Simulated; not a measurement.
System: C, space group P6_3/mmc (No. 194).

The given structure:
```xyz
4
Lattice="2.4589 0.0000 0.0000 -1.2294 2.1295 0.0000 0.0000 0.0000 7.2934" Properties=species:S:1:pos:R:3 pbc="T T T"
C     0.0000    0.0000    1.8234
C     0.0000    0.0000    5.4701
C     0.0000    1.4197    1.8234
C     1.2295    0.7098    5.4701
```

Method: elements put in turn on all sites of one element of the given relaxed cell, each crystal relaxed again keeping its symmetry; energy over elements is per atom, over the elements' standard states; plane waves with PAW datasets, Γ-centred k mesh; energies extrapolated to zero smearing. Level: PBEsol, no spin polarisation.

wave cutoff 420 eV.

What does the calculation give for the formation energies of the crystals made by putting other elements on the sites of C? The cases: Ge; Pb; Sn; B.

The lowest is Sn, at 0.3097 eV/atom; the next, Pb, is 0.1032 eV/atom higher. In rising order: Sn (0.3097), Pb (0.4129), Ge (0.4167), B (0.9056), in eV/atom. The volume per atom, in Å³, is 21.8 for Ge, 37.5 for Pb, 32.4 for Sn and 7.7 for B.

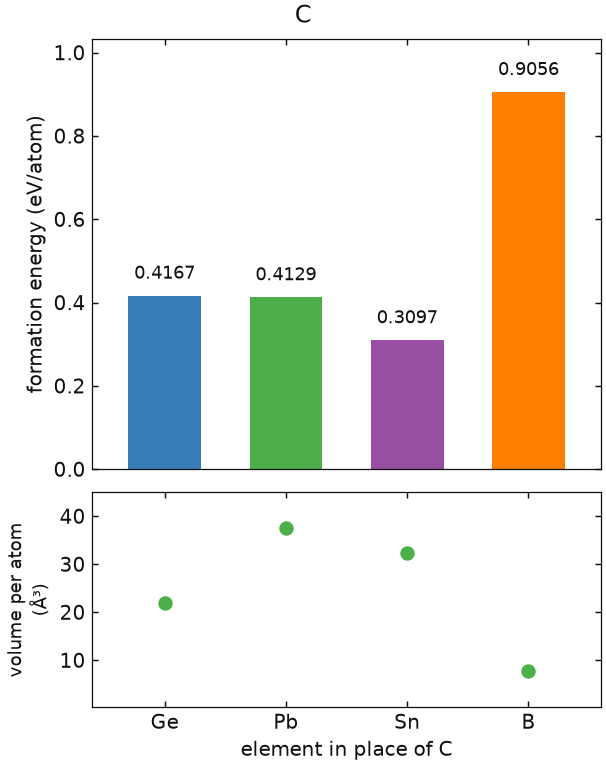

Cost: 5 timed runs behind this (PBEsol cell relaxation; inputs of 4 atoms) took 22 s to 2.1 min of wall time each (median 1.7 min), on one thread of Arm Neoverse V1 or Intel Xeon Platinum 8259CL (Skylake/Cascade Lake). The hosts were shared, and the program was a development build.
